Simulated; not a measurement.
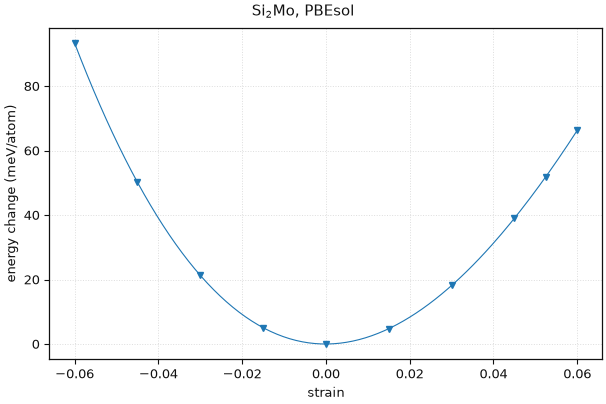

Figure. Energy change against strain for Si₂Mo, space group I4/mmm (No. 139).

The energy rises on both sides of the starting structure, which is therefore the lowest of these points. The energy change is 93.35 meV/atom at strain −0.0600 and 66.29 meV/atom at 0.0600; the lowest computed point is at strain 0.0000 (0.00 meV/atom), and no other minimum shows. The slope of stress against strain at the start, which at zero pressure is the clamped-ion constant C33, is 527 GPa. The tensile stress at start is 0.043 GPa.

Method: homogeneous strain of a crystal along one Voigt pattern with engineering shear, fractional coordinates fixed, by plane-wave density functional theory with PAW datasets, free energies less that of the undisturbed cell; scalar-relativistic. Level: PBEsol, no spin polarisation.

```tsv
setting	value
wave cutoff	420 eV
k mesh	20×20×20
occupations	Gaussian
smearing width	0.15 eV
k shift	(0, 0, 0) (mesh steps)
start	relaxed
strain pattern	(0, 0, 1, 0, 0, 0) (xx yy zz yz xz xy with engineering shear)
```

Starting cell:
```xyz
3
Lattice="-1.5950 1.5950 3.9107 1.5950 -1.5950 3.9107 1.5950 1.5950 -3.9107" Properties=species:S:1:pos:R:3 pbc="T T T"
Si    0.0000    0.0000    2.6206
Si    0.0000    0.0000    5.2008
Mo    0.0000    0.0000    0.0000
```

Cost: 10 of the runs behind this (PBEsol single point; inputs of 3 atoms) took 14 to 23 s of wall time each (median 17 s), on one thread of Intel Xeon Platinum 8488C (Sapphire Rapids). Launch command: `dft run input.yaml --threads 1 --pin off --max-ram 2560MiB --backend cpu --events-out ev --progress --plain --runs-dir out`. The hosts were shared, and the program was a development build.
